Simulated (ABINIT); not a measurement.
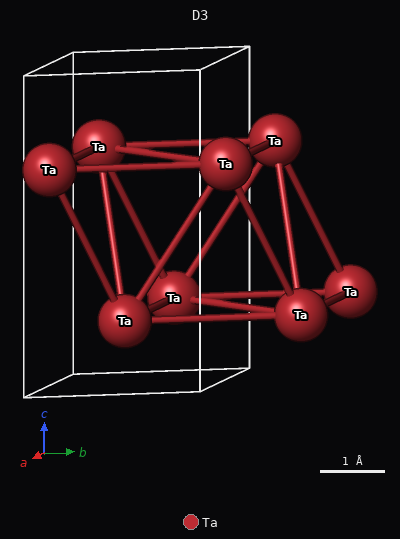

Crystalline Ta (set up in P6_3/mmc), relaxed (cell and atoms) with several dispersion corrections. The picture shows the result with D3. Style: ball-and-stick. Shown: the cell of the calculation, repeated 2 × 2 × 1 with one cell outlined, slightly off an axis.

Computed with ABINIT 10.8.3: PBE, JTH PAW PBE v2.0. (plane-wave cutoff 517 eV; k-point mesh 11 × 11 × 5; occupations fermi-dirac; smearing width 0.05 eV; optimiser LBFGS; force threshold 0.01 eV/Å; no spin polarisation)

```
dispersion correction  volume (Å³/atom)  a (Å)  c (Å)
                   D3            18.152  2.863  5.114
                 none            18.724  2.892  5.168
               D3(BJ)                 ?      ?      ?
                   D4            18.479  2.881  5.142
```

Fill in the missing row.

Answer. With D3(BJ) the volume falls between D3 (18.152) and D4 (18.479). The calculation gives 18.186 Å³/atom (a = 2.866 Å, c = 5.112 Å). In order of volume: D3 < D3(BJ) < D4 < none; the spread is 3.2 %.

Whether another phase lies lower wasn't checked.

Wall time of the runs with 2 atoms in the input: PBE+D3 cell relaxation, 2 min; PBE cell relaxation, 2.4 min; PBE+D3(BJ) cell relaxation, 2.5 min; PBE+D4 cell relaxation, 2.5 min. They ran on one thread of Arm Neoverse V1. Each time covers all that its run computed. The hosts were shared with other jobs, which can slow a run.
